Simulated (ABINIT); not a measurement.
## Run report: ZnO, dielectric calculation (part 3 of 3)

Continued. System: ZnO (P6₃mc, 4 atoms in the cell). Method: Kohn-Sham DFT of a periodic cell, LDA, PseudoDojo NC SR LDA v0.4.1 standard, no spin polarisation (ABINIT 10.8.3); cutoff 979.61 eV, 8×8×4 k-mesh, fixed occupations. The structure derives from an entry of the Crystallography Open Database.

Geometry of the input (Å; fractional positions):
```
3.2493  0.0000  0.0000
-1.6247  2.8140  0.0000
0.0000  0.0000  5.2057
Zn 0.6667  0.3333  0.0000
Zn 0.3333  0.6667  0.5000
O  0.3333  0.6667  0.8790
O  0.6667  0.3333  0.3790
```

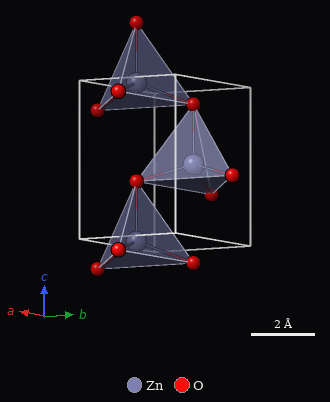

*The structure (polyhedral view of the cell of the calculation, seen at an oblique angle; polyhedra are completed across the faces of the cell).*

## Log, continued
```
--------------------------------------------------------------------------------
 Perturbation wavevector (in red.coord.)   0.000000  0.000000  0.000000
 Perturbation : derivative vs k along direction   3
 The set of symmetries contains only one element for this perturbation.
 symkpt : not enough symmetry to change the number of k points.

--------------------------------------------------------------------------------

--------------------------------------------------------------------------------

 Initialisation of the first-order wave-functions :
  ireadwf=   0

--- !BeginCycle
iteration_state: {dtset: 2, }
solver: {iscf: -3, nstep: 80, nline: 4, wfoptalg: 0, }
tolerances: {tolwfr: 1.00E-18, }
...

     iter   2DEtotal(Ha)        deltaE(Ha) residm    vres2
-ETOT  1  -25.331926024623     -2.533E+01 6.263E-02 0.000E+00
 ETOT  2  -25.510677954461     -1.788E-01 4.011E-02 0.000E+00
 ETOT  3  -25.520177376771     -9.499E-03 3.199E-03 0.000E+00
 ETOT  4  -25.521319683309     -1.142E-03 1.775E-03 0.000E+00
 ETOT  5  -25.521511986646     -1.923E-04 1.197E-04 0.000E+00
 ETOT  6  -25.521548371749     -3.639E-05 7.479E-05 0.000E+00
 ETOT  7  -25.521555669036     -7.297E-06 5.113E-06 0.000E+00
 ETOT  8  -25.521557166830     -1.498E-06 3.280E-06 0.000E+00
 ETOT  9  -25.521557479944     -3.131E-07 2.276E-07 0.000E+00
 ETOT 10  -25.521557545829     -6.589E-08 1.478E-07 0.000E+00
 ETOT 11  -25.521557559821     -1.399E-08 1.035E-08 0.000E+00
 ETOT 12  -25.521557562799     -2.978E-09 6.780E-09 0.000E+00
 ETOT 13  -25.521557563437     -6.380E-10 4.766E-10 0.000E+00
 ETOT 14  -25.521557563574     -1.368E-10 3.151E-10 0.000E+00
 ETOT 15  -25.521557563604     -2.948E-11 2.216E-11 0.000E+00
 ETOT 16  -25.521557563610     -6.349E-12 1.479E-11 0.000E+00
 ETOT 17  -25.521557563611     -1.386E-12 1.039E-12 0.000E+00
 ETOT 18  -25.521557563612     -2.984E-13 6.995E-13 0.000E+00
 ETOT 19  -25.521557563612     -6.750E-14 4.904E-14 0.000E+00
 ETOT 20  -25.521557563612     -2.487E-14 3.329E-14 0.000E+00
 ETOT 21  -25.521557563612      0.000E+00 2.331E-15 0.000E+00
 ETOT 22  -25.521557563612      2.132E-14 1.591E-15 0.000E+00
 ETOT 23  -25.521557563612     -7.105E-15 1.114E-16 0.000E+00
 ETOT 24  -25.521557563612     -1.421E-14 7.637E-17 0.000E+00
 ETOT 25  -25.521557563612      1.066E-14 5.349E-18 0.000E+00
 ETOT 26  -25.521557563612     -3.553E-15 3.675E-18 0.000E+00
 ETOT 27  -25.521557563612     -7.105E-15 9.967E-19 0.000E+00

 At SCF step   27   max residual=  9.97E-19 < tolwfr=  1.00E-18 =>converged.
================================================================================

 ----iterations are completed or convergence reached----

 Mean square residual over all n,k,spin=   50.792E-20; max=  99.666E-20
 dfpt_looppert : ek2=    4.2426339871E+01
          f-sum rule ratio=    9.9930718761E-01
 Expectation of eigenvalue derivatives (hartree) for nkpt= 128  k points:
  (in case of degenerate eigenvalues, averaged derivative)
 kpt#   1, nband= 26, wtk=  0.00781, kpt=  0.0000  0.0000  0.1250 (reduced coord)
   0.00000   -0.00000    0.00007   -0.00008    0.00002    0.00002   -0.00003   -0.00003
   0.01626   -0.01817    0.00218    0.00218   -0.01649   -0.04174   -0.00664   -0.00664
   0.00656    0.00656   -0.00269   -0.00269    0.10719    0.01829    0.01829   -0.16360
  -0.01753   -0.01753
 prteigrs : prtvol=0 or 1, do not print more k-points.

 2DEtotal=   -0.2552155756E+02 Ha. Also 2DEtotal=   -0.694476960462E+03 eV
    (  non-var. 2DEtotal :   -2.5521557561E+01 Ha)
================================================================================

 ---- first-order wavefunction calculations are completed ----

 Total localisation tensor (bohr^2) in cartesian coordinates
  WARNING : still subject to testing - especially symmetries.
      direction              matrix element
   alpha     beta       real part   imaginary part
     1        1       0.6689572910   -0.0000000000
     1        2      -0.2317336033    0.0000000000
     1        3       0.0000000000    0.0000000000
     2        1      -0.2317336033    0.0000000000
     2        2       0.4013743748   -0.0000000000
     2        3       0.0000000000    0.0000000000
     3        1       0.0000000000    0.0000000000
     3        2       0.0000000000    0.0000000000
     3        3       0.3960319608    0.0000000000

 respfn : d/dk was computed, but no 2DTE, so no DDB output.

================================================================================
== DATASET  3 ==================================================================

--- !DatasetInfo
iteration_state: {dtset: 3, }
dimensions: {natom: 4, nkpt: 128, mband: 26, nsppol: 1, nspinor: 1, nspden: 1, mpw: 3333, }
cutoff_energies: {ecut:  36.0, pawecutdg:  -1.0, }
electrons: {nelect:   5.20000000E+01, charge:   0.00000000E+00, occopt:   1.00000000E+00, tsmear:   1.00000000E-02, }
meta: {optdriver: 1, rfelfd: 3, }
...

 mkfilename : getwfk/=0, take file _WFK from output of DATASET   1.

 mkfilename : getddk/=0, take file _1WF from output of DATASET   2.

 Exchange-correlation functional for the present dataset will be:
  LDA: Perdew-Wang 92 LSD fit to Ceperley-Alder data - ixc=7
  J.P.Perdew and Y.Wang, PRB 45, 13244 (1992)

 Real(R)+Recip(G) space primitive vectors, cartesian coordinates (Bohr,Bohr^-1):
 R(1)=  6.1403022  0.0000000  0.0000000  G(1)=  0.1628584  0.0940264  0.0000000
 R(2)= -3.0701511  5.3176577  0.0000000  G(2)=  0.0000000  0.1880527  0.0000000
 R(3)=  0.0000000  0.0000000  9.8373643  G(3)=  0.0000000  0.0000000  0.1016532
 Unit cell volume ucvol=  3.2120987E+02 bohr^3
 Angles (23,13,12)=  9.00000000E+01  9.00000000E+01  1.20000000E+02 degrees
 setup1 : take into account q-point for computing boxcut.

 getcut: wavevector=  0.0000  0.0000  0.0000  ngfft=  36  36  54
         ecut(hartree)=     36.000   => boxcut(ratio)=   2.03235
--------------------------------------------------------------------------------

 ==>  initialize data related to q vector <==

 The list of irreducible perturbations for this q vector is:
    1)    idir= 1    ipert=   6
    2)    idir= 3    ipert=   6

================================================================================

 The perturbation idir=   2  ipert=   6 is
 symmetric of a previously calculated perturbation.
 So, its SCF calculation is not needed.

--------------------------------------------------------------------------------
 Perturbation wavevector (in red.coord.)   0.000000  0.000000  0.000000
 Perturbation : homogeneous electric field along direction   1
 The set of symmetries contains only one element for this perturbation.
 symkpt : not enough symmetry to change the number of k points.

--------------------------------------------------------------------------------

--------------------------------------------------------------------------------

 Initialisation of the first-order wave-functions :
  ireadwf=   0

--- !BeginCycle
iteration_state: {dtset: 3, }
solver: {iscf: 7, nstep: 80, nline: 4, wfoptalg: 0, }
tolerances: {tolvrs: 1.00E-10, }
...

     iter   2DEtotal(Ha)        deltaE(Ha) residm    vres2
-ETOT  1  -146.15283570015     -1.462E+02 1.598E+02 6.476E+03
 ETOT  2  -152.71946570888     -6.567E+00 3.831E+00 1.052E+02
 ETOT  3  -152.98089847212     -2.614E-01 9.521E-01 5.056E+01
 ETOT  4  -153.01216976158     -3.127E-02 1.506E-02 3.886E+01
 ETOT  5  -153.03093149279     -1.876E-02 9.809E-03 1.182E-01
 ETOT  6  -153.03184772609     -9.162E-04 1.136E-03 8.989E-02
 ETOT  7  -153.03210527404     -2.575E-04 4.222E-04 4.560E-03
 ETOT  8  -153.03216094709     -5.567E-05 9.118E-05 1.188E-03
 ETOT  9  -153.03217560780     -1.466E-05 3.378E-05 6.426E-04
 ETOT 10  -153.03217989445     -4.287E-06 7.465E-06 5.089E-06
 ETOT 11  -153.03218105080     -1.156E-06 2.991E-06 1.432E-05
 ETOT 12  -153.03218138638     -3.356E-07 6.271E-07 4.385E-06
 ETOT 13  -153.03218148025     -9.387E-08 2.778E-07 5.650E-06
 ETOT 14  -153.03218149850     -1.825E-08 5.130E-08 4.097E-05
 ETOT 15  -153.03218148482      1.368E-08 1.841E-08 1.097E-04
 ETOT 16  -153.03218151121     -2.639E-08 4.580E-09 2.870E-05
 ETOT 17  -153.03218151922     -8.015E-09 2.580E-09 4.785E-06
 ETOT 18  -153.03218151990     -6.785E-10 3.660E-10 3.705E-06
 ETOT 19  -153.03218152034     -4.446E-10 2.573E-10 2.562E-06
 ETOT 20  -153.03218152117     -8.238E-10 6.453E-11 1.263E-08
 ETOT 21  -153.03218152118     -1.577E-11 3.436E-11 1.781E-09
 ETOT 22  -153.03218152119     -9.379E-12 3.387E-12 4.212E-10
 ETOT 23  -153.03218152119      2.217E-12 4.416E-12 1.498E-10
 ETOT 24  -153.03218152119     -2.956E-12 3.332E-13 4.581E-11

 At SCF step   24       vres2   =  4.58E-11 < tolvrs=  1.00E-10 =>converged.
-open ddk wf file :runo_DS2_1WF13
-open ddk wf file :runo_DS2_1WF14
-open ddk wf file :runo_DS2_1WF15
================================================================================

 ----iterations are completed or convergence reached----

 Mean square residual over all n,k,spin=   50.555E-17; max=  33.320E-14

 2DEtotal=   -0.1530321815E+03 Ha. Also 2DEtotal=   -0.416421779944E+04 eV
    (  non-var. 2DEtotal :   -1.5303218001E+02 Ha)

--------------------------------------------------------------------------------
 Perturbation wavevector (in red.coord.)   0.000000  0.000000  0.000000
 Perturbation : homogeneous electric field along direction   3
 The set of symmetries contains only one element for this perturbation.
 symkpt : not enough symmetry to change the number of k points.

--------------------------------------------------------------------------------

--------------------------------------------------------------------------------

 Initialisation of the first-order wave-functions :
  ireadwf=   0

--- !BeginCycle
iteration_state: {dtset: 3, }
solver: {iscf: 7, nstep: 80, nline: 4, wfoptalg: 0, }
tolerances: {tolvrs: 1.00E-10, }
...

     iter   2DEtotal(Ha)        deltaE(Ha) residm    vres2
-ETOT  1  -37.235713395241     -3.724E+01 1.302E+01 1.362E+03
 ETOT  2  -38.540955236777     -1.305E+00 1.858E-01 2.930E+01
 ETOT  3  -38.580892989205     -3.994E-02 4.769E-02 6.697E+00
 ETOT  4  -38.585784037871     -4.891E-03 1.022E-03 3.072E+00
 ETOT  5  -38.587977111700     -2.193E-03 3.177E-04 3.673E-02
 ETOT  6  -38.588036522716     -5.941E-05 4.387E-05 9.786E-03
 ETOT  7  -38.588051062681     -1.454E-05 1.412E-05 1.363E-04
 ETOT  8  -38.588052876331     -1.814E-06 2.577E-06 1.442E-05
 ETOT  9  -38.588053305359     -4.290E-07 8.338E-07 5.036E-06
 ETOT 10  -38.588053416770     -1.114E-07 1.717E-07 4.554E-07
 ETOT 11  -38.588053444003     -2.723E-08 5.185E-08 1.141E-06
 ETOT 12  -38.588053452192     -8.189E-09 1.226E-08 1.103E-07
 ETOT 13  -38.588053454230     -2.038E-09 3.534E-09 4.655E-08
 ETOT 14  -38.588053454807     -5.771E-10 8.813E-10 4.372E-09
 ETOT 15  -38.588053454956     -1.491E-10 2.594E-10 3.670E-09
 ETOT 16  -38.588053455000     -4.378E-11 6.375E-11 2.697E-11

 At SCF step   16       vres2   =  2.70E-11 < tolvrs=  1.00E-10 =>converged.
-open ddk wf file :runo_DS2_1WF13
-open ddk wf file :runo_DS2_1WF14
-open ddk wf file :runo_DS2_1WF15
================================================================================

 ----iterations are completed or convergence reached----

 Mean square residual over all n,k,spin=   11.823E-14; max=  63.753E-12

 2DEtotal=   -0.3858805345E+02 Ha. Also 2DEtotal=   -0.105003442704E+04 eV
    (  non-var. 2DEtotal :   -3.8588043555E+01 Ha)
================================================================================

 ---- first-order wavefunction calculations are completed ----

 ==> Compute Derivative Database <==
 The violation of the charge neutrality conditions
 by the effective charges is as follows :
    atom        electric field
 displacement     direction
       1               1       -0.004578        0.000000
       1               2        0.000000        0.000000
       1               3        0.000000        0.000000
       2               1       -0.000000        0.000000
       2               2       -0.004578        0.000000
       2               3        0.000000        0.000000
       3               1        0.000000        0.000000
       3               2        0.000000        0.000000
       3               3        0.036035        0.000000

 Effective charge tensors after
 imposition of the charge neutrality (if requested by user),
 and eventual restriction to some part :
   atom    displacement
         1         1    2.123424E+00    0.000000E+00    0.000000E+00
         1         2    5.133032E-16    2.123424E+00    0.000000E+00
         1         3    0.000000E+00    0.000000E+00    2.139435E+00
         2         1    2.123424E+00    0.000000E+00    0.000000E+00
         2         2   -1.263054E-15    2.123424E+00    0.000000E+00
         2         3    0.000000E+00    0.000000E+00    2.139435E+00
         3         1   -2.123424E+00    0.000000E+00    0.000000E+00
         3         2    2.648348E-16   -2.123424E+00    0.000000E+00
         3         3    0.000000E+00    0.000000E+00   -2.139435E+00
         4         1   -2.123424E+00    0.000000E+00    0.000000E+00
         4         2    4.849157E-16   -2.123424E+00    0.000000E+00
         4         3    0.000000E+00    0.000000E+00   -2.139435E+00
 Now, the imaginary part of the dynamical matrix is zeroed

  Dielectric tensor, in cartesian coordinates,
     j1       j2             matrix element
  dir pert dir pert     real part    imaginary part

   1    6   1    6         5.2882961498        -0.0000000000

   2    6   2    6         5.2882961498        -0.0000000000

   3    6   3    6         4.7005946448        -0.0000000000

  Effective charges, in cartesian coordinates,
  (from electric field response)
   if specified in the inputs, charge neutrality has been imposed
     j1       j2             matrix element
  dir pert dir pert     real part    imaginary part

   1    1   1    6         2.1234241301         0.0000000000
   1    2   1    6         2.1234241301         0.0000000000
   1    3   1    6        -2.1234241301         0.0000000000
   1    4   1    6        -2.1234241301         0.0000000000

   2    1   2    6         2.1234241301         0.0000000000
   2    2   2    6         2.1234241301         0.0000000000
   2    3   2    6        -2.1234241301         0.0000000000
   2    4   2    6        -2.1234241301         0.0000000000

   3    1   3    6         2.1394346972         0.0000000000
   3    2   3    6         2.1394346972         0.0000000000
   3    3   3    6        -2.1394346972         0.0000000000
   3    4   3    6        -2.1394346972         0.0000000000

== END DATASET(S) ==============================================================
================================================================================

 -outvars: echo values of variables after computation  --------
            acell      1.8897261259E+00  1.8897261259E+00  1.8897261259E+00 Bohr
           etotal1    -4.5091499467E+02
           etotal2    -2.5521557564E+01
           etotal3    -3.8588053455E+01
            fcart1     3.0696398794E-28  1.7722574107E-28 -9.9566737125E-04
                      -2.1925999138E-28 -1.2658981505E-28 -9.9566737125E-04
                      -2.1925999138E-28 -1.2658981505E-28  9.9566737125E-04
                       1.3155599483E-28  7.5953889030E-29  9.9566737125E-04
            fcart3     0.0000000000E+00  0.0000000000E+00  0.0000000000E+00
                       0.0000000000E+00  0.0000000000E+00  0.0000000000E+00
                       0.0000000000E+00  0.0000000000E+00  0.0000000000E+00
                       0.0000000000E+00  0.0000000000E+00  0.0000000000E+00
            rprim      3.2493080000E+00  0.0000000000E+00  0.0000000000E+00
                      -1.6246540000E+00  2.8139832727E+00  0.0000000000E+00
                       0.0000000000E+00  0.0000000000E+00  5.2057090000E+00
           strten1     4.0018543950E-04  4.0018543998E-04  3.4279529477E-04
                       0.0000000000E+00  0.0000000000E+00  0.0000000000E+00
           strten3     0.0000000000E+00  0.0000000000E+00  0.0000000000E+00
                       0.0000000000E+00  0.0000000000E+00  0.0000000000E+00
           xangst      1.6246540000E+00  9.3799442423E-01  0.0000000000E+00
                      -6.0124275928E-17  1.8759888485E+00  2.6028545000E+00
                      -6.0124275928E-17  1.8759888485E+00  4.5758702681E+00
                       1.6246540000E+00  9.3799442423E-01  1.9730157681E+00
             xred      6.6666666667E-01  3.3333333333E-01  0.0000000000E+00
                       3.3333333333E-01  6.6666666667E-01  5.0000000000E-01
                       3.3333333333E-01  6.6666666667E-01  8.7901000000E-01
                       6.6666666667E-01  3.3333333333E-01  3.7901000000E-01
 Calculation completed.
```

## Key numbers

```csv
quantity,value
outcome,converged
space group (tolerance 0.01 Å),P6₃mc (186)
electrons treated,52
free energy,−12270.0221 eV
Fermi energy,3.627 eV
pressure,−11.21 GPa
largest force (length of the vector),0.051 eV/Å
"ε∞ (xx, yy, zz)","5.29, 5.29, 4.70"
Born charges (mean of the diagonal),"Zn1, Zn2 (2.13 e); O3, O4 (−2.13 e)"
hardware,"4 threads of Intel Xeon @ 2.50GHz (Skylake/Cascade Lake), 16 GiB of memory available, shared host"
wall time,26 min (CPU time 1.7 h)
peak memory,0.8 GiB
```

## Remarks

Points of doubt noted for this run: cutoff too low for stress. The cell is under a tension of 11.2 GPa at this level, so it is not at its volume of zero pressure.
